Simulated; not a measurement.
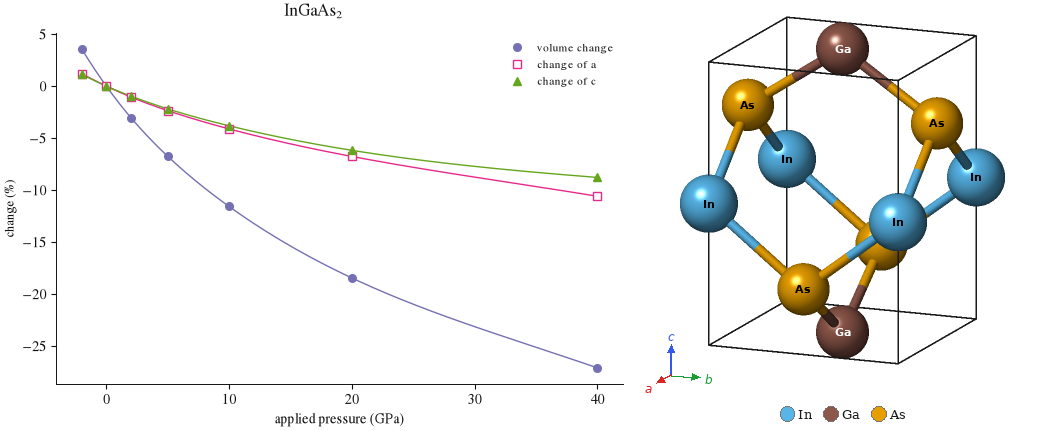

Calculation: volume, enthalpy and cell of a crystal along a series of hydrostatic pressures at zero temperature, keeping its symmetry; changes are against the given cell; the k mesh follows the cell and the gap; plane waves with PAW datasets, Γ-centred k mesh. Level: PBEsol, no spin polarisation.

wave cutoff 420 eV; occupations Gaussian; k mesh at zero pressure 10×10×8; smearing width at zero pressure 0.1 eV.

Cell as given: a = 4.144 Å, b = 4.144 Å, c = 5.904 Å, α = 90.00°, β = 90.00°, γ = 90.00°; 4 atoms.

Volume change, change of a and change of c against applied pressure for InGaAs₂, space group P-4m2 (No. 115). The conventional cell is drawn beside the plot.

The change of b equals the change of a.

The volume change falls from 3.57 % at applied pressure −2 GPa to −27.11 % at 40 GPa. The change of a falls from 1.19 % at applied pressure −2 GPa to −10.60 % at 40 GPa. The change of c falls from 1.15 % at applied pressure −2 GPa to −8.79 % at 40 GPa.

Caveats: a crossing between the sampled k points may be missed; the gap is small or closes, and spin-orbit coupling could change it.

Input of one of the runs behind the figure:
```
crystal:
  lattice:
    - [4.0437268331, 0.0, 0.0]
    - [0.0, 4.0437268331, 0.0]
    - [0.0, 0.0, 5.7663777418]
  atoms:
    - { symbol: In, position: [0.0, 0.0, 0.5] }
    - { symbol: Ga, position: [0.5, 0.5, 0.0] }
    - { symbol: As, position: [0.5, 0.0, 0.7701471808] }
    - { symbol: As, position: [0.0, 0.5, 0.2298528192] }
basis:
  ecutwfc: 420
kpoints:
  mp_grid: { grid: [10, 10, 8] }
hamiltonian:
  xc: pbesol
scf:
  occupations: { method: gaussian, width: 0.1 }
output:
  forces: true
  stress: true
  eigenvalues: true
relax:
  adjacent_minimum: "off"
  f_tol: 0.008
  max_steps: 50
  cell: { stress_tol: 0.08, p_target: 5.0 }
```

Command:
```bash
dft run input.yaml --threads 1 --pin off --max-ram 2560MiB --backend cpu --events-out ev --progress --plain --runs-dir out
```

Time and hardware: 7 timed runs behind this (inputs of 4 atoms) needed 3.7 to 8 min of wall time each (median 4.6 min), on one thread of AMD EPYC (Zen 3) or Arm Neoverse V1. Among them: PBEsol cell relaxation, 3.7 min. The hosts were shared, and the program was a development build.
